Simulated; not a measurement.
The calculation's input:

```
crystal:
  lattice:
    - [8.4980431718, 0.0, 0.0]
    - [0.0, 8.4980431718, 0.0]
    - [0.0, 0.0, 22.0090239536]
  atoms:
    - { symbol: Pb, position: [0.25, 0.25, 0.3634872685] }
    - { symbol: Pb, position: [0.25, 0.75, 0.3634872685] }
    - { symbol: Pb, position: [0.75, 0.25, 0.3634872685] }
    - { symbol: Pb, position: [0.75, 0.75, 0.3634872685] }
    - { symbol: S, position: [0.5, 0.5, 0.3634872685] }
    - { symbol: S, position: [0.5, 0.0, 0.3634872685] }
    - { symbol: S, position: [0.0, 0.5, 0.3634872685] }
    - { symbol: S, position: [0.0, 0.0, 0.3634872685] }
    - { symbol: Pb, position: [0.5, 0.5, 0.5] }
    - { symbol: Pb, position: [0.5, 0.0, 0.5] }
    - { symbol: Pb, position: [0.0, 0.5, 0.5] }
    - { symbol: Pb, position: [0.0, 0.0, 0.5] }
    - { symbol: S, position: [0.75, 0.75, 0.5] }
    - { symbol: S, position: [0.75, 0.25, 0.5] }
    - { symbol: S, position: [0.25, 0.75, 0.5] }
    - { symbol: S, position: [0.25, 0.25, 0.5] }
    - { symbol: Pb, position: [0.75, 0.75, 0.6365127315] }
    - { symbol: Pb, position: [0.75, 0.25, 0.6365127315] }
    - { symbol: Pb, position: [0.25, 0.75, 0.6365127315] }
    - { symbol: Pb, position: [0.25, 0.25, 0.6365127315] }
    - { symbol: S, position: [0.0, 0.0, 0.6365127315] }
    - { symbol: S, position: [0.0, 0.5, 0.6365127315] }
    - { symbol: S, position: [0.5, 0.0, 0.6365127315] }
    - { symbol: S, position: [0.5, 0.5, 0.6365127315] }
basis:
  ecutwfc: 420
kpoints:
  mp_grid: { grid: [2, 2, 1] }
hamiltonian:
  xc: pbe
scf:
  occupations: { method: gaussian, width: 0.05 }
output:
  forces: true
  eigenvalues: true
  write_density: true
  write_potential: true
  elf: true
  volumetric_format: npy
relax:
  adjacent_minimum: "off"
  f_tol: 0.03
  max_steps: 70
  constraints: [{ sites: [0, 1, 2, 3, 4, 5, 6, 7] }]
efield:
  axis: 3
  dipole_correction: true
  ramp_width: 0.04
```

Launched as:

```sh
dft run input.yaml --threads 4 --pin off --max-ram 10240MiB --backend cpu --events-out ev --progress --plain --runs-dir out
```

The fields are those of the relaxed geometry.

Level of theory: DFT PBE, scalar-relativistic, plane waves, PAW.

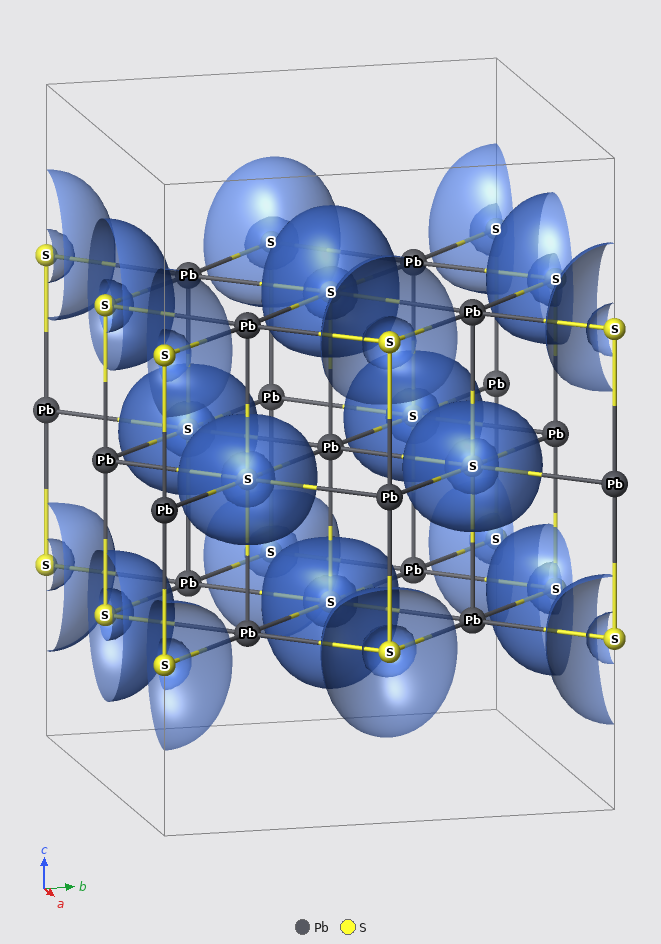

PbS (slab). Isosurface of the ELF at 0.65 (blue), seen slightly off an axis. Only the valence region is drawn (cores and ρ < 0.01 e/Å³ removed). Sticks mark near contacts.

In a PAW calculation such maps are meaningful between the atoms, not at the nuclei.

Where are the electrons localised?

The surface consists of twelve regions wrapped around S (the valence shell of each), counted in one cell of 24 atoms. Counts are for one cell; the picture repeats the cell along the surface. Profiles from the grid: Pb–S (2.88 Å): the ELF peaks at about 0.85 in the valence shell of S, 0.9 Å from its nucleus, and drops to about 0.20 between the two atoms. Pb–S (3.00 Å): the ELF peaks at about 0.85 in the valence shell of S, 0.8 Å from its nucleus, and drops to about 0.20 between the two atoms.

The PBE relaxation behind this (24 atoms in its input) needed 90 s on 4 threads of Intel Xeon at 2.7 GHz, with a peak memory of 3.4 GiB. The host was shared with other jobs. The program was a development build.
